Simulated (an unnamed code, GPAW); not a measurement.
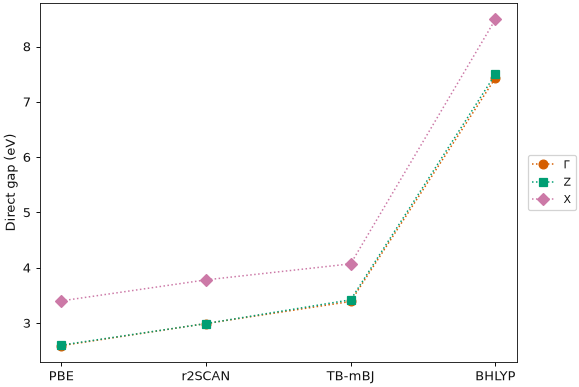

Direct gap at each named k point, by several methods on one cell of anatase TiO2, space group I4_1/amd, 6 atoms in the primitive cell; a = 3.784 Å, c = 9.515 Å (tetragonal axes). All runs are without spin-orbit coupling and carry no moments. In reduced coordinates of the cell that was run, Z is (0.5, 0.5, −0.5) and X is (−0.5, 0.5, 0). The cell is at 5 GPa in PBE. The smallest gap is indirect or lies off these points.

| method | program | Γ (eV) | Z (eV) | X (eV) |
| --- | --- | --- | --- | --- |
| PBE | unnamed-code LAPW | 2.59 | 2.60 | 3.40 |
| r2SCAN | unnamed-code LAPW | 2.99 | 2.99 | 3.78 |
| TB-mBJ | GPAW | 3.39 | 3.42 | 4.07 |
| BHLYP | unnamed code | 7.43 | 7.50 | 8.49 |

### What does PBE0 give? It was run as: PBE0, unnamed-code PAW, 8×8×8 k mesh, 420 eV cutoff, Fermi-Dirac smearing of 0.05 eV (unnamed code).

Exact exchange opens the gap over the semilocal values shown, the highest of which is 3.39 eV (TB-mBJ) at Γ. PBE0 gives 4.85 eV at Γ, 4.90 eV at Z and 5.84 eV at X, which is +2.26 eV from PBE at Γ.

### How do the methods rank at Γ?

From low to high: PBE 2.59, r2SCAN 2.99, TB-mBJ 3.39, PBE0 4.85, BHLYP 7.43 eV.

Settings. PBE: all-electron LAPW, 10×10×10 k mesh, Fermi-Dirac smearing of 0.05 eV (unnamed code). r2SCAN: all-electron LAPW, 10×10×10 k mesh, Fermi-Dirac smearing of 0.05 eV (unnamed code). TB-mBJ: GPAW PAW data sets for LDA (gpaw-data 1.2.1), 8×8×8 k mesh, 800 eV cutoff, Fermi-Dirac smearing of 0.05 eV (GPAW 26.7.0). BHLYP: unnamed-code PAW, 6×6×6 k mesh, 420 eV cutoff, Fermi-Dirac smearing of 0.05 eV (unnamed code).

These are five of the 21 methods that were run on this cell. Runs that lie over 0.07 eV from the median of the programs for their method weren't drawn. The runs come from different programs and meshes, which adds differences of its own. TB-mBJ, PBE0 and BHLYP: the PAW data sets were made with another functional. LDA, GGA and most meta-GGA functionals understate gaps. TB-mBJ: this is a model potential built to give gaps, with no total energy. Over all k points computed the smallest gap is 2.11 eV in PBE, 2.50 eV in r2SCAN, 3.01 eV in TB-mBJ (mesh alone), 4.40 eV in PBE0 (mesh alone) and 6.95 eV in BHLYP (mesh alone).

Wall times with 6 atoms in the input: r2SCAN band structure in the unnamed code, 50 s on 4 threads; PBE band structure in the unnamed code, 53 s on 4 threads; BHLYP single point in the unnamed code, 1.7 min on 2 threads; PBE0 band structure in the unnamed code, 5.8 min on one NVIDIA H100 GPU, with 2 threads. They ran on 2 to 4 threads of various AMD EPYC, Arm Neoverse and Intel Xeon processors, plus one NVIDIA H100 GPU for one of the runs. The hosts were shared, and the unnamed code was a development build.
